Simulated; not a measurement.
**Run report: Mo, geometry relaxation (part 1 of 3)**

The run: geometry relaxation of Mo (slab, 20 atoms in the cell). Method and program: DFT PBE+D3(BJ), scalar-relativistic, plane waves, PAW, no spin polarisation.

The structure derives from an entry of the Crystallography Open Database. The input holds or restrains some coordinates. It belongs to a series of runs on one base structure; here: clean slab, lower half held. Figures and captions count atoms from 1; the log counts them from 0 in places.

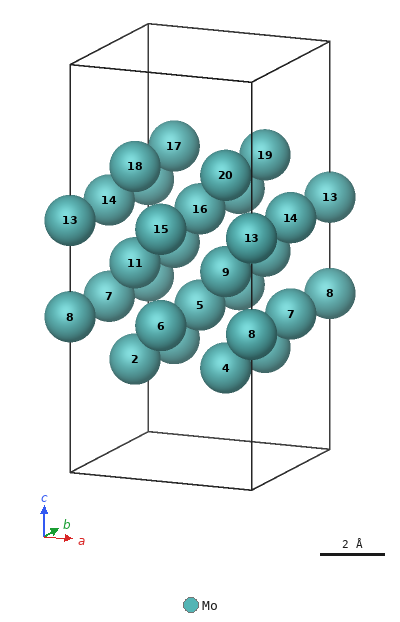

The starting structure (spheres-only view of the cell of the calculation, with the vacuum cut short, seen slightly off an axis; atoms are numbered from 1 in the order of the input). An atom can appear more than once, as a periodic image.

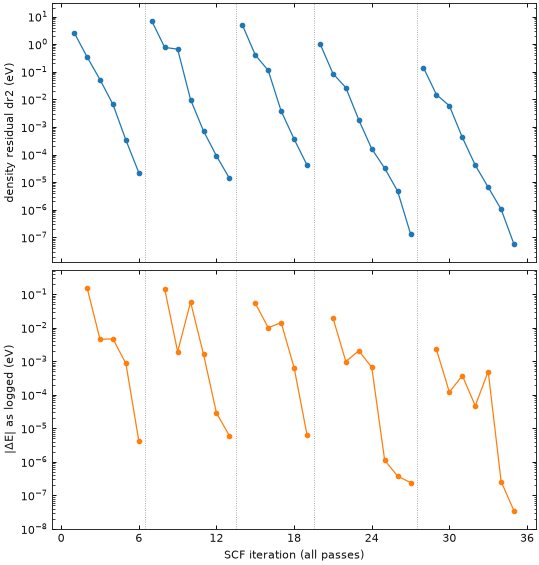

Convergence of the self-consistent field: density residual dr2 and size of the energy change against the SCF iteration. The dotted lines part the SCF passes of the relaxation: geometry steps, rejected trials and re-solves on a re-selected basis. The 5 passes take 6 to 8 iterations each, 35 in all.

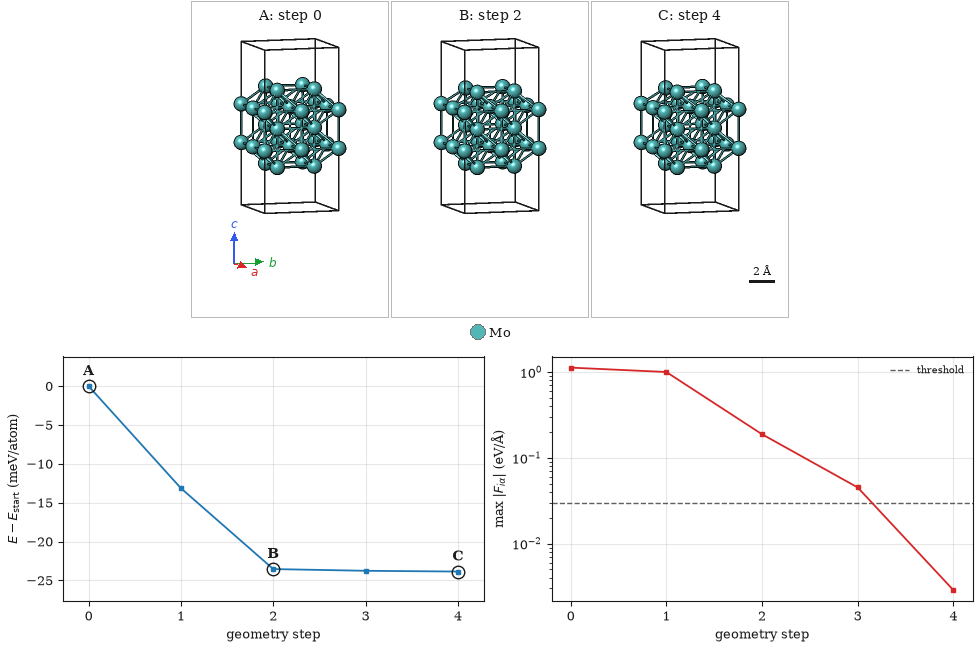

Frames of the restrained relaxation (ball-and-stick view of the cell of the calculation, with the vacuum cut short, seen slightly off an axis) above the curves, on which the letters mark them (the first geometry is step 0 here and step 1 in the log).

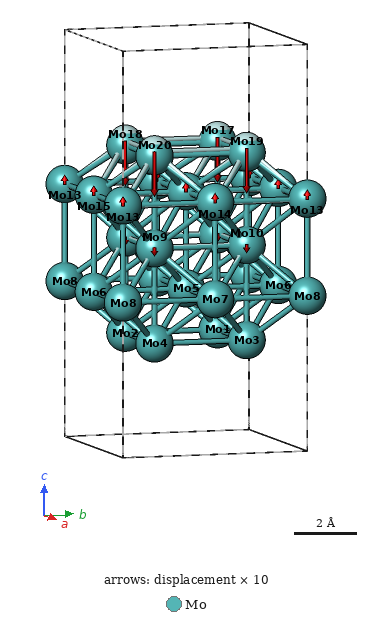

Start (faint) and end (solid) with the displacements as red arrows, magnified 10 times (ball-and-stick view of the cell of the calculation, with the vacuum cut short, seen slightly off an axis). The energy falls by 23.9 meV per atom in 4 geometry steps. Largest force component left free by the constraints: 1.1 eV/Å at the start, 0.0029 eV/Å at the end. The largest moves, 0.15 Å, are those of Mo17, Mo18, Mo19 and Mo20. The cell doesn't change. Among the contacts that change: Mo10–Mo19 3.130 → 3.011 Å, Mo13–Mo17 2.711 → 2.609 Å, Mo10–Mo13 2.711 → 2.749 Å, Mo5–Mo16 3.130 → 3.165 Å. (Atoms are counted from 1 in the order of the input.)

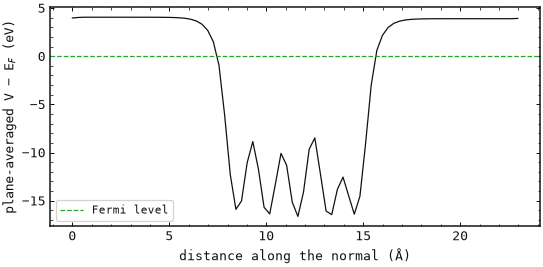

Plane average of the electrostatic potential energy of an electron across the cell, from the Fermi level. The vacuum level lies 3.89 eV above the Fermi level on the upper side and 4.05 eV on the lower.

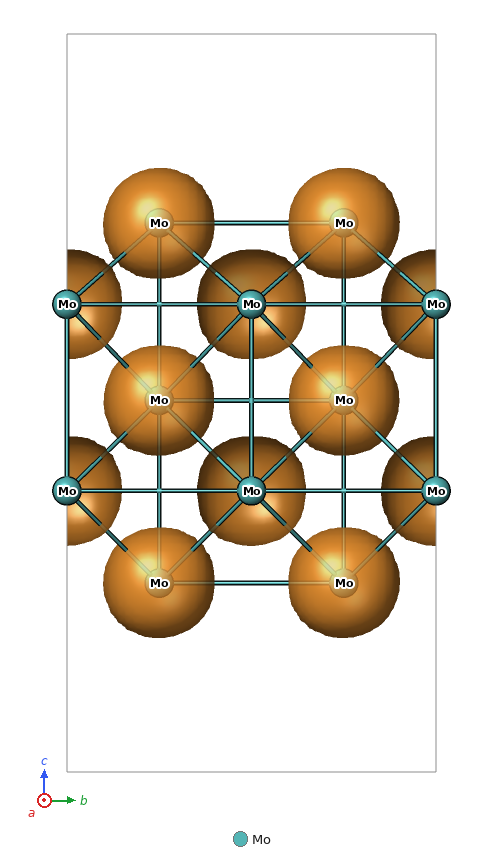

Isosurface of the valence pseudo-density at 0.8 e/Å³ (orange), seen along the a axis. Sticks mark near contacts. At this value the density breaks into separate islands; it holds about 70 % of the electrons treated as valence (semicore included). It is pinched off along the Mo–Mo (2.61 Å), Mo–Mo (2.69 Å), Mo–Mo (2.75 Å) and Mo–Mo (3.01 Å) contacts. On the grid the lowest density along these lines, outside the cores, is 0.47 e/Å³ (Mo–Mo, 2.61 Å), 0.4 e/Å³ (Mo–Mo, 2.69 Å), 0.36 e/Å³ (Mo–Mo, 2.75 Å) and 0.29 e/Å³ (Mo–Mo, 3.01 Å). The plotted fields are those of the smooth pseudo-waves, so they aren't physical inside the PAW spheres.

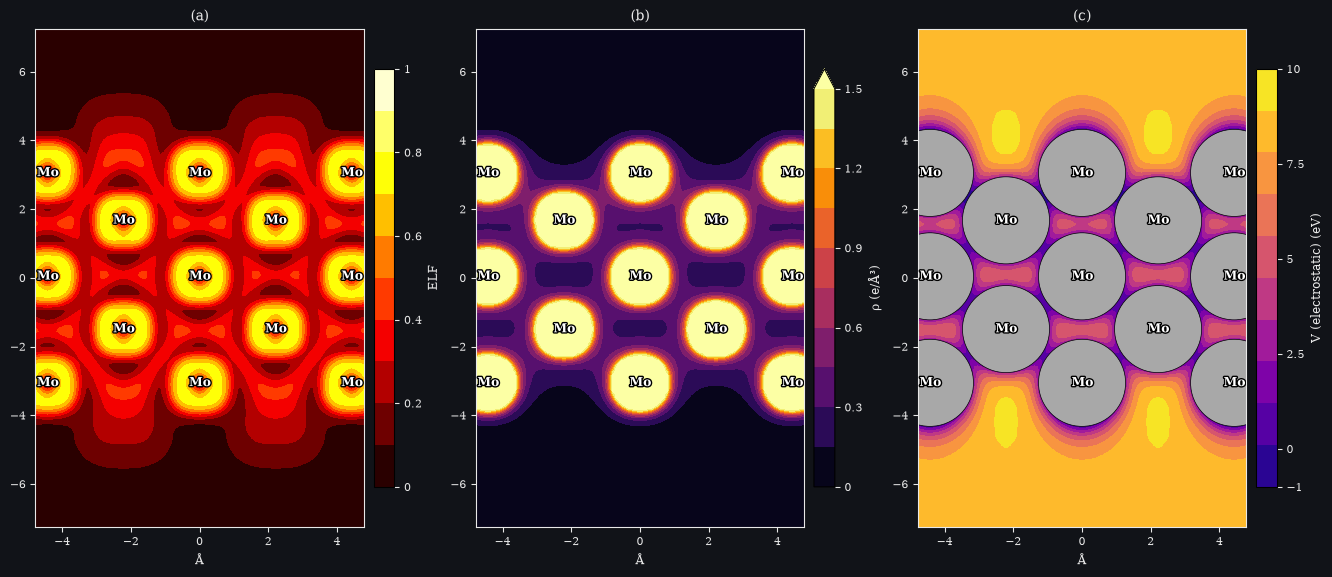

(a) electron localisation function; (b) valence electron density; (c) electrostatic potential energy of an electron on the (11̄0) plane of the calculation cell, a cut from vacuum to vacuum. Grey discs, where drawn, cover atomic cores. The section cuts through Mo sites. Mo–Mo (2.61 Å): the density is about 0.47 e/Å³ at the midpoint; the ELF is about 0.35 at the midpoint, which marks metallic bonding. Mo–Mo (2.71 Å): the density is about 0.4 e/Å³ at the midpoint; the ELF is about 0.35 at the midpoint, which marks metallic bonding. Mo–Mo (2.75 Å): ρ at the midpoint is about 0.36 e/Å³; the ELF is about 0.30 at the midpoint; no shared electron pair. The density dies away to nearly zero in the vacuum. The strong features right at Mo lie inside the PAW spheres (semicore, d or f shells) and say nothing about bonding.

The input and output of the run follow.

### Input
```yaml
crystal:
  lattice:
    - [6.2604336893, 0.0, 0.0]
    - [0.0, 6.2604336893, 0.0]
    - [0.0, 0.0, 23.2604336893]
  atoms:
    - { symbol: Mo, position: [0.25, 0.75, 0.3654274083] }
    - { symbol: Mo, position: [0.25, 0.25, 0.3654274083] }
    - { symbol: Mo, position: [0.75, 0.75, 0.3654274083] }
    - { symbol: Mo, position: [0.75, 0.25, 0.3654274083] }
    - { symbol: Mo, position: [0.5, 0.5, 0.4327137042] }
    - { symbol: Mo, position: [0.5, 0.0, 0.4327137042] }
    - { symbol: Mo, position: [0.0, 0.5, 0.4327137042] }
    - { symbol: Mo, position: [0.0, 0.0, 0.4327137042] }
    - { symbol: Mo, position: [0.75, 0.25, 0.5] }
    - { symbol: Mo, position: [0.75, 0.75, 0.5] }
    - { symbol: Mo, position: [0.25, 0.25, 0.5] }
    - { symbol: Mo, position: [0.25, 0.75, 0.5] }
    - { symbol: Mo, position: [0.0, 0.0, 0.5672862958] }
    - { symbol: Mo, position: [0.0, 0.5, 0.5672862958] }
    - { symbol: Mo, position: [0.5, 0.0, 0.5672862958] }
    - { symbol: Mo, position: [0.5, 0.5, 0.5672862958] }
    - { symbol: Mo, position: [0.25, 0.75, 0.6345725917] }
    - { symbol: Mo, position: [0.25, 0.25, 0.6345725917] }
    - { symbol: Mo, position: [0.75, 0.75, 0.6345725917] }
    - { symbol: Mo, position: [0.75, 0.25, 0.6345725917] }
basis:
  ecutwfc: 420
kpoints:
  mp_grid: { grid: [5, 5, 1] }
hamiltonian:
  xc: pbe
  dispersion: d3bj
scf:
  occupations: { method: gaussian, width: 0.1 }
output:
  forces: true
  eigenvalues: true
  write_density: true
  write_potential: true
  elf: true
  volumetric_format: npy
relax:
  adjacent_minimum: "off"
  f_tol: 0.03
  max_steps: 70
  constraints: [{ sites: [0, 1, 2, 3, 4, 5, 6, 7] }]
efield:
  axis: 3
  dipole_correction: true
  ramp_width: 0.04
```

Command:
```bash
dft run input.yaml --threads 4 --pin off --max-ram 10240MiB --backend cpu --events-out ev --progress --plain --runs-dir out
```

### Log
```
Engine: dft, aarch64-unknown-linux-gnu
Pseudopotentials: kind: paw
Pseudopotential: Mo, paw, valence charge 14, recommended cutoff 420 eV (normal), Mo.paw
Functional definition: PBE
  parameter kappa = 0.804
  parameter beta = 0.06672455060314922
  exchange = pbe_x(kappa = kappa, mu = beta*pi^2/3)
  correlation = pbe_c(beta = beta)
Crystal: 20 atoms, lattice volume = 911.647 Å³
Basis set: ecut = 420 eV, 17833 PW (Γ), exchange–correlation on 90×90×320 points (8 copies of the dense FFT grid, shifted against one another)
Bands: 168, of which v1, the nominal top of the filled ones, is band 140 counted from 1 (139 counted from 0)
Symmetry: 32 space group operations
k-points: 6 of 25
Non-local potential: Mo, projectors of the file, l = 0: 3, l = 1: 2, l = 2: 2, l = 3: 1
PAW form: soft (Blöchl's): semilocal exchange-correlation on the pseudo side does not see the compensation charge
PAW one-centre angular grid: Mo, 590 points (default); XC on 64 Gauss nodes
Initial density: superposition of atomic densities (neutral atoms: chi_scale 0, normalization atom), corrected by the library's trained network
Initial wavefunctions: pseudopotential atomic-orbital guess
Functional: x = pbe(κ = 0.804, μ = 0.2195149727645171), c = pbe(β = 0.06672455060314922)
SCF iter   1: F=—  HF=-99113.572255 eV  |F-HF|=—  |Δ(HF+E_count)|=         —  Δρ=8.61e-3  dr2=2.65e0  ethr=1.77e-3  p=-0.000 e·Å  D=-1.83e-14 V/Å  ΔV_dip=0.00 eV  dr2_dipole=2.47e-9  V_vac-E_F(+/−)=4.03/4.03 eV  ⟨swp⟩=10.0  Hψ=5034  notcnv=0
efield: sawtooth ramp at fractional position 0.9800 (placed from the atoms, in the widest stretch of the axis that holds none; the zero of the levels goes with the place), width 0.0400; the density the first Hamiltonian is built on has a dipole p = -0.000 e·Å; the dipole correction subtracts the counter field D = -1.83e-14 V/Å, which shifts the + side's vacuum level by +0.00 eV against the − side's; the planar-averaged density in the ramp window peaks in size at 1.1e-5 e/Å³
preconditioner: auto → LDOS  [metal: Δε(μ)=0.010 eV  Ē_g=3.542 eV  σ=0.100 eV  W_gap=0.06  n_scr=156 (ndim 8)  ℏωp=13.5 eV  f_vac=0.570  D(μ)=44.01/eV (n_scr^D=396)  β→1.0]
SCF iter   2: F=—  HF=-99113.415112 eV  |F-HF|=—  |Δ(HF+E_count)|=   1.57e-1  Δρ=3.12e-3  dr2=3.47e-1  ethr=9.45e-4  p=0.000 e·Å  D=6.03e-7 V/Å  ΔV_dip=-0.00 eV  dr2_dipole=2.24e-10  V_vac-E_F(+/−)=3.99/3.99 eV  ⟨swp⟩=2.0  Hψ=1204  notcnv=0  defer=102
SCF iter   3: F=—  HF=-99113.410572 eV  |F-HF|=—  |Δ(HF+E_count)|=   4.54e-3  Δρ=1.69e-3  dr2=5.21e-2  ethr=1.24e-4  p=0.000 e·Å  D=6.54e-7 V/Å  ΔV_dip=-0.00 eV  dr2_dipole=1.93e-10  V_vac-E_F(+/−)=4.00/4.00 eV  ⟨swp⟩=2.0  Hψ=1243  notcnv=0  defer=102
SCF iter   4: F=—  HF=-99113.405914 eV  |F-HF|=—  |Δ(HF+E_count)|=   4.66e-3  Δρ=4.96e-4  dr2=6.61e-3  ethr=1.86e-5  p=0.000 e·Å  D=3.84e-7 V/Å  ΔV_dip=-0.00 eV  dr2_dipole=3.04e-10  V_vac-E_F(+/−)=4.01/4.01 eV  ⟨swp⟩=2.2  Hψ=1259  notcnv=0  defer=102
SCF iter   5: F=—  HF=-99113.405052 eV  |F-HF|=—  |Δ(HF+E_count)|=   8.62e-4  Δρ=1.28e-4  dr2=3.37e-4  ethr=2.36e-6  p=0.000 e·Å  D=2.39e-7 V/Å  ΔV_dip=-0.00 eV  dr2_dipole=1.89e-10  V_vac-E_F(+/−)=4.01/4.01 eV  ⟨swp⟩=2.2  Hψ=1383  notcnv=0  defer=61
SCF iter   6: F=-99113.405048 eV  HF=-99113.405048 eV  |F-HF|=4.37e-7  |Δ(HF+E_count)|=   4.20e-6  Δρ=2.90e-5  dr2=2.20e-5  ethr=8.04e-9  p=0.000 e·Å  D=1.65e-7 V/Å  ΔV_dip=-0.00 eV  dr2_dipole=9.14e-11  V_vac-E_F(+/−)=4.02/4.02 eV  ⟨swp⟩=22.0  Hψ=11250  notcnv=0
SCF 1 converged in 6 iterations: F = -99113.405048 eV  dr2 = 2.20e-5
  greatest PAW one-centre occupation: 0.998 electrons in one spin orbital (limit 2), on the Mo atom at site 19 (counted from 0), in its partial waves of l = 0
relax step   1: F+E_penalty+E_count = -99113.40504773 eV  Δ(F+E_penalty+E_count) = +0.000e0 eV  max|allowed force component| = 1.129e0 eV/Å  Δτ_max = 0.0000 Å  (6 SCF iters, dr2 threshold 2.25e-5 eV, accepted)
Initial density: handed on by an earlier stage of this run
Initial wavefunctions: those handed on with the density
iter 1 solved again at ethr=2.03e-3 eV; its pass at ethr=3.10e-3 eV (dr2=5.69e0 eV) is discarded
SCF iter   1: F=—  HF=-99113.870000 eV  |F-HF|=—  |Δ(HF+E_count)|=         —  Δρ=1.13e-2  dr2=6.91e0  ethr=2.03e-3  p=-0.000 e·Å  D=-5.86e-7 V/Å  ΔV_dip=0.00 eV  dr2_dipole=2.01e0  V_vac-E_F(+/−)=4.04/4.04 eV  ⟨swp⟩=1.0  Hψ=3344  notcnv=0  defer=69
efield: sawtooth ramp at fractional position 0.9800 (handed on by an earlier solve), width 0.0400; the density the first Hamiltonian is built on has a dipole p = -0.000 e·Å; the dipole correction subtracts the counter field D = -5.86e-7 V/Å, which shifts the + side's vacuum level by +0.00 eV against the − side's; the planar-averaged density in the ramp window peaks in size at 2.5e-6 e/Å³
preconditioner: auto → LDOS  [metal: Δε(μ)=0.023 eV  Ē_g=3.706 eV  σ=0.100 eV  W_gap=0.13  n_scr=156 (ndim 8)  ℏωp=13.5 eV  f_vac=0.577  D(μ)=32.04/eV (n_scr^D=262)  β→1.0]
SCF iter   2: F=—  HF=-99113.725905 eV  |F-HF|=—  |Δ(HF+E_count)|=   1.44e-1  Δρ=5.54e-3  dr2=7.67e-1  ethr=2.03e-3  p=0.007 e·Å  D=1.47e-3 V/Å  ΔV_dip=-0.03 eV  dr2_dipole=1.07e-1  V_vac-E_F(+/−)=3.97/4.00 eV  ⟨swp⟩=2.5  Hψ=1314  notcnv=0  defer=69
SCF iter   3: F=—  HF=-99113.727837 eV  |F-HF|=—  |Δ(HF+E_count)|=   1.93e-3  Δρ=5.02e-3  dr2=6.60e-1  ethr=2.74e-4  p=0.008 e·Å  D=1.52e-3 V/Å  ΔV_dip=-0.04 eV  dr2_dipole=1.08e-2  V_vac-E_F(+/−)=3.98/4.01 eV  ⟨swp⟩=2.7  Hψ=1659  notcnv=0  defer=88
SCF iter   4: F=—  HF=-99113.669314 eV  |F-HF|=—  |Δ(HF+E_count)|=   5.85e-2  Δρ=5.90e-4  dr2=9.75e-3  ethr=2.36e-4  p=0.010 e·Å  D=1.93e-3 V/Å  ΔV_dip=-0.04 eV  dr2_dipole=1.90e-3  V_vac-E_F(+/−)=3.96/4.01 eV  ⟨swp⟩=2.2  Hψ=1324  notcnv=0  defer=89
SCF iter   5: F=—  HF=-99113.667703 eV  |F-HF|=—  |Δ(HF+E_count)|=   1.61e-3  Δρ=2.06e-4  dr2=7.19e-4  ethr=3.48e-6  p=0.013 e·Å  D=2.64e-3 V/Å  ΔV_dip=-0.06 eV  dr2_dipole=7.52e-8  V_vac-E_F(+/−)=3.95/4.01 eV  ⟨swp⟩=2.7  Hψ=1474  notcnv=0  defer=89
SCF iter   6: F=—  HF=-99113.667732 eV  |F-HF|=—  |Δ(HF+E_count)|=   2.86e-5  Δρ=6.17e-5  dr2=8.96e-5  ethr=2.57e-7  p=0.015 e·Å  D=3.07e-3 V/Å  ΔV_dip=-0.07 eV  dr2_dipole=6.62e-7  V_vac-E_F(+/−)=3.94/4.01 eV  ⟨swp⟩=2.8  Hψ=1684  notcnv=0  defer=89
SCF iter   7: F=-99113.667730 eV  HF=-99113.667738 eV  |F-HF|=7.55e-6  |Δ(HF+E_count)|=   6.03e-6  Δρ=2.57e-5  dr2=1.39e-5  ethr=2.84e-8  p=0.016 e·Å  D=3.25e-3 V/Å  ΔV_dip=-0.08 eV  dr2_dipole=1.95e-7  V_vac-E_F(+/−)=3.94/4.01 eV  ⟨swp⟩=24.7  Hψ=11671  notcnv=0
SCF 2 converged in 7 iterations: F = -99113.667730 eV  dr2 = 1.39e-5
  greatest PAW one-centre occupation: 0.999 electrons in one spin orbital (limit 2), on the Mo atom at site 19 (counted from 0), in its partial waves of l = 0
relax step   2: F+E_penalty+E_count = -99113.66773002 eV  Δ(F+E_penalty+E_count) = -2.627e-1 eV  max|allowed force component| = 1.003e0 eV/Å  Δτ_max = 0.1947 Å  (7 SCF iters, dr2 threshold 7.96e-5 eV, accepted)
iter 1 solved again at ethr=1.86e-3 eV; its pass at ethr=3.10e-3 eV (dr2=5.21e0 eV) is discarded
```

Run time: a run of the PBE+D3(BJ) relaxation behind this (20 atoms in its input) took 79 s of wall time on 4 threads of Intel Xeon 6975P-C (Granite Rapids), with a peak memory of 3.1 GiB. The host was shared with other jobs. The program was a development build.
